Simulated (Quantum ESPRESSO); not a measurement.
**Run report: InAs, band-structure run (part 2 of 2)**

Continued. System: InAs (2 atoms in the cell). Method: Kohn-Sham DFT of a periodic cell, LDA, PseudoDojo 0.4.1 SR LDA standard, no spin polarisation (Quantum ESPRESSO 7.5); cutoff 1088.45 eV, 8×8×8 k-mesh, fermi-dirac of 0.05 eV. The structure derives from an entry of the Crystallography Open Database.

Geometry of the input (Å; fractional positions):
```
0.0000  3.0180  3.0180
3.0180  0.0000  3.0180
3.0180  3.0180  0.0000
In 0.0000  0.0000  0.0000
As 0.7500  0.7500  0.7500
```

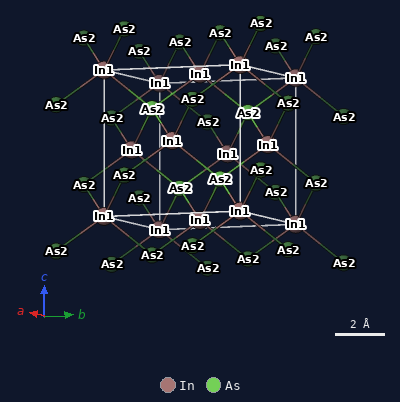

**Figure 1.** The structure (ball-and-stick view of the cell 4 times as large as that of the calculation, set on its symmetry axes, seen at an oblique angle; neighbours outside the cell are drawn fainter; atoms are numbered from 1 in the order of the input).

### Output, continued
```
   -27.3251 -27.3251 -27.3251 -27.3160 -27.3160  -6.5289  -6.5289  -6.5289
    -6.3996  -6.3996  -4.1181   7.4454   7.8575   7.8575   7.8575  11.6981
    11.6981  11.6981  15.1610  17.6512  17.6513

          k = 0.0884 0.0884-0.0884 (  4495 PWs)   bands (ev):

   -27.3251 -27.3250 -27.3250 -27.3160 -27.3160  -6.5506  -6.5229  -6.5229
    -6.3998  -6.3998  -3.9542   5.8690   7.6607   7.6607   8.8356  11.8355
    11.9824  11.9824  16.0203  16.6991  16.6991

          k = 0.1768 0.1768-0.1768 (  4501 PWs)   bands (ev):

   -27.3251 -27.3250 -27.3250 -27.3160 -27.3160  -6.5992  -6.5098  -6.5098
    -6.3985  -6.3985  -3.5063   4.0616   7.2751   7.2751   8.9564  12.4221
    12.4221  12.9183  16.0819  16.4482  16.4482

          k = 0.2652 0.2652-0.2652 (  4488 PWs)   bands (ev):

   -27.3251 -27.3249 -27.3249 -27.3159 -27.3159  -6.6436  -6.4996  -6.4996
    -6.3942  -6.3942  -2.9341   2.5992   6.9656   6.9656   8.7496  12.5184
    12.5184  14.2721  15.9638  17.4013  17.4013

          k =-0.3536-0.3536 0.3536 (  4476 PWs)   bands (ev):

   -27.3251 -27.3248 -27.3248 -27.3159 -27.3159  -6.6610  -6.4964  -6.4964
    -6.3915  -6.3915  -2.6287   1.9863   6.8521   6.8521   8.6574  12.4844
    12.4844  14.5831  16.7464  18.6672  18.6672

          k = 0.1768 0.0000 0.0000 (  4504 PWs)   bands (ev):

   -27.3252 -27.3250 -27.3250 -27.3161 -27.3160  -6.5638  -6.5170  -6.5170
    -6.4043  -6.3963  -3.9002   5.7884   7.3157   7.3157   9.4839  10.9890
    12.4697  12.4697  15.4640  16.4288  17.8279

          k = 0.2652 0.0884-0.0884 (  4501 PWs)   bands (ev):

   -27.3252 -27.3249 -27.3249 -27.3161 -27.3159  -6.6029  -6.5059  -6.5033
    -6.4079  -6.3931  -3.5469   4.4579   6.8563   6.8855   9.9365  11.0838
    13.0302  13.0920  15.1867  17.3478  17.5088

          k = 0.3536 0.1768-0.1768 (  4508 PWs)   bands (ev):

   -27.3252 -27.3249 -27.3248 -27.3160 -27.3159  -6.6434  -6.4970  -6.4919
    -6.4060  -6.3900  -3.0037   3.0075   6.3232   6.6138   9.7830  11.8505
    13.2402  13.4531  16.1737  17.2671  18.1038

          k =-0.2652-0.4419 0.4419 (  4474 PWs)   bands (ev):

   -27.3251 -27.3248 -27.3248 -27.3160 -27.3159  -6.6657  -6.4929  -6.4880
    -6.3991  -6.3903  -2.5678   2.1165   5.9410   6.5929   9.6404  12.0592
    13.0327  14.6201  16.5910  17.9885  18.7326

          k =-0.1768-0.3536 0.3536 (  4491 PWs)   bands (ev):

   -27.3251 -27.3249 -27.3248 -27.3159 -27.3159  -6.6592  -6.4933  -6.4914
    -6.3964  -6.3944  -2.6736   2.3194   5.8286   6.8234   9.6541  12.2454
    12.8185  14.4719  16.7573  17.0254  18.4310

          k =-0.0884-0.2652 0.2652 (  4489 PWs)   bands (ev):

   -27.3251 -27.3249 -27.3249 -27.3160 -27.3159  -6.6264  -6.5021  -6.4986
    -6.4027  -6.3946  -3.1960   3.4578   6.0566   7.2268   9.7664  12.3724
    12.5517  13.1850  15.8320  16.8164  18.0644

          k = 0.0000-0.1768 0.1768 (  4477 PWs)   bands (ev):

   -27.3251 -27.3250 -27.3250 -27.3160 -27.3160  -6.5822  -6.5161  -6.5100
    -6.4031  -6.3968  -3.6954   4.8682   6.7280   7.6094   9.5516  11.7357
    12.1054  12.8527  15.7949  16.4806  17.1097

          k = 0.3536 0.0000 0.0000 (  4520 PWs)   bands (ev):

   -27.3253 -27.3248 -27.3248 -27.3161 -27.3158  -6.6364  -6.4876  -6.4876
    -6.4180  -6.3882  -3.3055   4.0552   6.4061   6.4061  10.0125  10.5312
    14.0657  14.0657  14.5022  18.3444  18.7507

          k = 0.4419 0.0884-0.0884 (  4496 PWs)   bands (ev):

   -27.3253 -27.3248 -27.3247 -27.3161 -27.3157  -6.6687  -6.4771  -6.4738
    -6.4219  -6.3848  -2.8519   3.0940   5.7779   6.1015  10.0144  10.8353
    13.7510  14.5817  16.1396  18.8060  19.1961

          k =-0.1768-0.5303 0.5303 (  4470 PWs)   bands (ev):

   -27.3252 -27.3248 -27.3247 -27.3160 -27.3157  -6.6844  -6.4778  -6.4686
    -6.4161  -6.3863  -2.3990   2.2950   5.0652   6.0764  10.0253  12.0098
    13.6622  14.3889  16.9170  18.9622  19.3272

          k =-0.0884-0.4419 0.4419 (  4468 PWs)   bands (ev):

   -27.3251 -27.3249 -27.3247 -27.3160 -27.3158  -6.6796  -6.4834  -6.4727
    -6.4059  -6.3944  -2.3290   2.1963   4.7078   6.3365  10.1746  12.6004
    13.9373  14.3799  15.8757  17.1119  19.2316

          k = 0.0000-0.3536 0.3536 (  4489 PWs)   bands (ev):

   -27.3250 -27.3249 -27.3248 -27.3159 -27.3159  -6.6575  -6.4899  -6.4859
    -6.4019  -6.3975  -2.7167   2.7818   4.9746   6.7955  10.3459  12.7752
    13.0945  13.2836  15.9460  17.5049  19.4013

          k = 0.5303-0.0000 0.0000 (  4484 PWs)   bands (ev):

   -27.3254 -27.3246 -27.3246 -27.3162 -27.3156  -6.6981  -6.4574  -6.4574
    -6.4334  -6.3801  -2.5259   2.5850   5.7373   5.7373   9.4352  10.1485
    15.7375  15.8576  15.8576  19.1083  20.3908

          k =-0.0884-0.6187 0.6187 (  4469 PWs)   bands (ev):

   -27.3254 -27.3246 -27.3246 -27.3161 -27.3156  -6.7098  -6.4564  -6.4510
    -6.4319  -6.3802  -2.1880   2.1013   5.1546   5.6549   9.6105  10.5060
    15.3907  16.0428  17.0655  19.3544  19.7905

          k = 0.0000-0.5303 0.5303 (  4454 PWs)   bands (ev):

   -27.3252 -27.3247 -27.3246 -27.3160 -27.3157  -6.7002  -6.4689  -6.4564
    -6.4209  -6.3872  -2.0989   2.0416   4.5272   5.8778   9.8549  12.0565
    15.0559  15.2313  15.5367  17.8848  20.6236

          k =-0.7071 0.0000 0.0000 (  4456 PWs)   bands (ev):

   -27.3255 -27.3245 -27.3245 -27.3161 -27.3156  -6.7215  -6.4445  -6.4445
    -6.4401  -6.3767  -2.0829   1.9066   5.4988   5.4988   9.2794   9.8135
    16.9075  17.0292  17.0292  19.6165  19.9977

          k = 0.3536 0.1768 0.0000 (  4481 PWs)   bands (ev):

   -27.3252 -27.3248 -27.3248 -27.3160 -27.3158  -6.6387  -6.4939  -6.4891
    -6.4120  -6.3900  -3.1407   3.5704   5.8165   6.7369  10.5738  11.0361
    12.9291  13.8118  15.5785  17.9946  18.5646

          k =-0.2652-0.4419 0.6187 (  4482 PWs)   bands (ev):

   -27.3251 -27.3249 -27.3247 -27.3160 -27.3158  -6.6671  -6.4883  -6.4777
    -6.4095  -6.3902  -2.6279   2.5896   5.2264   6.3592  10.6012  11.7883
    12.9446  14.3302  16.3761  18.1088  18.9491

          k =-0.1768-0.3536 0.5303 (  4474 PWs)   bands (ev):

   -27.3250 -27.3249 -27.3247 -27.3160 -27.3158  -6.6778  -6.4874  -6.4736
    -6.4051  -6.3923  -2.3605   2.1258   5.0628   6.1819  10.5566  11.8318
    13.6002  14.8427  15.8566  18.2443  18.9563

          k =-0.1768-0.5303 0.7071 (  4484 PWs)   bands (ev):

   -27.3253 -27.3247 -27.3246 -27.3161 -27.3157  -6.6905  -6.4710  -6.4610
    -6.4238  -6.3841  -2.4362   2.4729   5.2298   5.7134  10.4323  10.8429
    13.6156  15.8185  16.4746  19.0553  19.9018

          k =-0.0884-0.4419 0.6187 (  4470 PWs)   bands (ev):

   -27.3252 -27.3248 -27.3246 -27.3160 -27.3157  -6.6950  -6.4758  -6.4570
    -6.4174  -6.3890  -2.1446   2.1106   4.7003   5.5596  10.7073  12.0617
    13.3393  15.0828  16.3910  18.8857  19.7619

          k = 0.0000-0.3536 0.5303 (  4472 PWs)   bands (ev):

   -27.3250 -27.3250 -27.3246 -27.3160 -27.3158  -6.6855  -6.4827  -6.4629
    -6.4109  -6.3934  -2.2439   2.2304   4.5809   5.8612  10.9634  12.4765
    12.8602  15.1622  15.7127  17.6356  20.4464

          k =-0.7071 0.1768-0.0000 (  4472 PWs)   bands (ev):

   -27.3254 -27.3247 -27.3245 -27.3161 -27.3156  -6.7103  -6.4602  -6.4503
    -6.4277  -6.3825  -2.0566   1.9732   5.1558   5.1855  10.2262  10.6781
    15.1182  15.4400  17.4429  19.5541  19.8200

          k =-0.7071 0.3536 0.0000 (  4488 PWs)   bands (ev):

   -27.3250 -27.3250 -27.3245 -27.3160 -27.3157  -6.6976  -6.4773  -6.4525
    -6.4158  -6.3915  -2.0298   2.0473   4.8553   4.9308  12.0044  12.0810
    12.7468  13.8465  17.5638  19.5791  19.6045

     the Fermi energy is     7.9043 ev

!    total energy              =    -344.47679627 Ry
     estimated scf accuracy    <          1.1E-10 Ry
     smearing contrib. (-TS)   =      -0.00003918 Ry
     internal energy E=F+TS    =    -344.47675710 Ry

     The total energy is F=E-TS. E is the sum of the following terms:
     one-electron contribution =    -176.90069471 Ry
     hartree contribution      =     104.43949376 Ry
     xc contribution           =     -86.22572574 Ry
     ewald contribution        =    -185.78983041 Ry

     convergence has been achieved in   8 iterations

     Forces acting on atoms (cartesian axes, Ry/au):

     atom    1 type  1   force =     0.00000000    0.00000000    0.00000000
     atom    2 type  2   force =    -0.00000000    0.00000000   -0.00000000

     Total force =     0.000000     Total SCF correction =     0.000000

     Computing stress (Cartesian axis) and pressure

          total   stress  (Ry/bohr**3)                   (kbar)     P=       -4.78
  -0.00003248   0.00000000   0.00000000           -4.78        0.00        0.00
   0.00000000  -0.00003248   0.00000000            0.00       -4.78        0.00
   0.00000000   0.00000000  -0.00003248            0.00        0.00       -4.78

=------------------------------------------------------------------------------=
   JOB DONE.
=------------------------------------------------------------------------------=
```

### File pp_potential.out
```
This program is part of the open-source Quantum ESPRESSO suite
     for quantum simulation of materials; please cite
         "P. Giannozzi et al., J. Phys.:Condens. Matter 21 395502 (2009);
         "P. Giannozzi et al., J. Phys.:Condens. Matter 29 465901 (2017);
         "P. Giannozzi et al., J. Chem. Phys. 152 154105 (2020);
          URL
     in publications or presentations arising from this work. More details at

     ./tmp/pwscf.save/

     IMPORTANT: XC functional enforced from input :
     Exchange-correlation= PW
                           (   1   4   0   0   0   0   0)
     Any further DFT definition will be discarded
     Please, verify this is what you really want

     G-vector sticks info
     --------------------
     sticks:   dense  smooth     PW     G-vecs:    dense   smooth      PW
     Sum        1417    1417    421                35749    35749    5601

     Using Slab Decomposition

     Calling punch_plot, plot_num =  11
     Writing data to file  potential.dat
     Reading data from file  potential.dat

     Writing data to be plotted to file potential.cube
     Plot Type: 3D                     Output format: Gaussian cube

=------------------------------------------------------------------------------=
   JOB DONE.
=------------------------------------------------------------------------------=
```

### File pp_elf.out
```
This program is part of the open-source Quantum ESPRESSO suite
     for quantum simulation of materials; please cite
         "P. Giannozzi et al., J. Phys.:Condens. Matter 21 395502 (2009);
         "P. Giannozzi et al., J. Phys.:Condens. Matter 29 465901 (2017);
         "P. Giannozzi et al., J. Chem. Phys. 152 154105 (2020);
          URL
     in publications or presentations arising from this work. More details at

     ./tmp/pwscf.save/

     IMPORTANT: XC functional enforced from input :
     Exchange-correlation= PW
                           (   1   4   0   0   0   0   0)
     Any further DFT definition will be discarded
     Please, verify this is what you really want

     G-vector sticks info
     --------------------
     sticks:   dense  smooth     PW     G-vecs:    dense   smooth      PW
     Sum        1417    1417    421                35749    35749    5601

     Using Slab Decomposition

     Calling punch_plot, plot_num =   8
     Message from routine do_elf_kin:
     elf/kin + US not fully implemented
     Writing data to file  elf.dat
     Reading data from file  elf.dat

     Writing data to be plotted to file elf.cube
     Plot Type: 3D                     Output format: Gaussian cube

=------------------------------------------------------------------------------=
   JOB DONE.
=------------------------------------------------------------------------------=
```

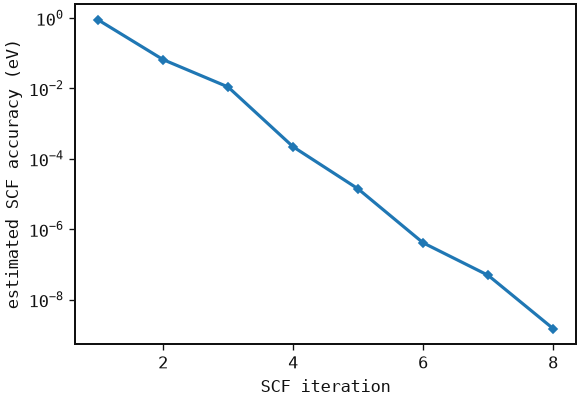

**Figure 2.** Convergence of the self-consistent field: estimated SCF accuracy against the iteration. The field takes 8 iterations in all.

Run time: the LDA band structure behind this (2 atoms in its input) took 89 s of wall time on one thread of Arm Neoverse V2. The host was shared with other jobs.
